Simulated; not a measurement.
System: CsGeBr₃, space group Pm-3m (No. 221).

The given structure:
```xyz
5
Lattice="5.5333 0.0000 0.0000 0.0000 5.5333 0.0000 0.0000 0.0000 5.5333" Properties=species:S:1:pos:R:3 pbc="T T T"
Cs    0.0000    0.0000    0.0000
Ge    2.7667    2.7667    2.7667
Br    2.7667    2.7667    0.0000
Br    2.7667    0.0000    2.7667
Br    0.0000    2.7667    2.7667
```

Calculation: all atoms of one element of a crystal moved along a line, all else fixed, by plane-wave density functional theory with PAW datasets, free energies less that of the undisturbed cell; scalar-relativistic. Level: PBEsol, no spin polarisation.

- wave cutoff: 420 eV
- k mesh: 6×6×6
- occupations: Gaussian
- smearing width: 0.05 eV
- k shift: (0, 0, 0) (mesh steps)
- start: as given
- moved element: Br
- direction: (0, 1, 0) (Cartesian unit vector)

The points at displacement −0.375, −0.125, 0.25 and 0.5 follow from computed ones by symmetry.

What does the calculation give for the energy change and force along the direction (sum over moved atoms) against displacement? The displacement takes the values −0.5000, −0.3750, −0.2500, −0.1250, 0.0000, 0.1250, 0.2500, 0.3750, 0.4375, 0.5000 Å.

The energy falls on both sides, so the starting structure is a maximum along this path and is unstable to this distortion. The energy change is 0.2930 eV/cell at displacement −0.5000 Å and 0.2930 eV/cell at 0.5000 Å; the lowest computed point is at displacement −0.1250 Å (−0.0037 eV/cell); there is a further local minimum at 0.1250 Å (−0.0037 eV/cell); the curve passes over a maximum at 0.0000 Å (0.0000 eV/cell). The force along the direction (sum over moved atoms) goes from 2.50 eV/Å at displacement −0.5000 Å to −2.50 eV/Å at 0.5000 Å, not monotonically, and changes sign near −0.14 Å, 0.00 Å and 0.14 Å.

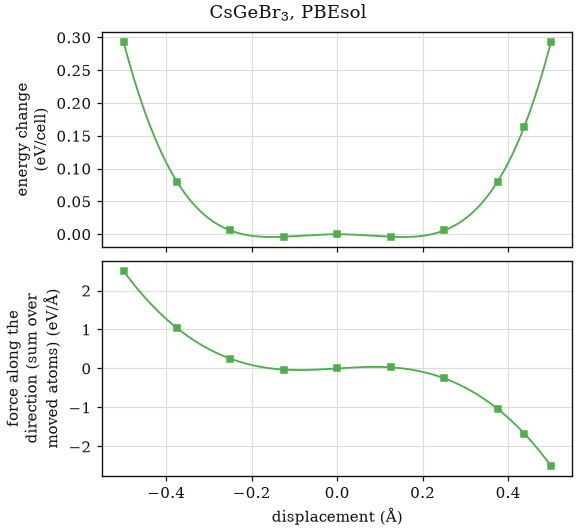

Caveats: reference crystal is not relaxed.

Run times: 6 of the runs behind this (PBEsol single point; inputs of 5 atoms) needed 7 to 21 s of wall time each (median 20 s), on one thread (processor not recorded). The program was a development build.
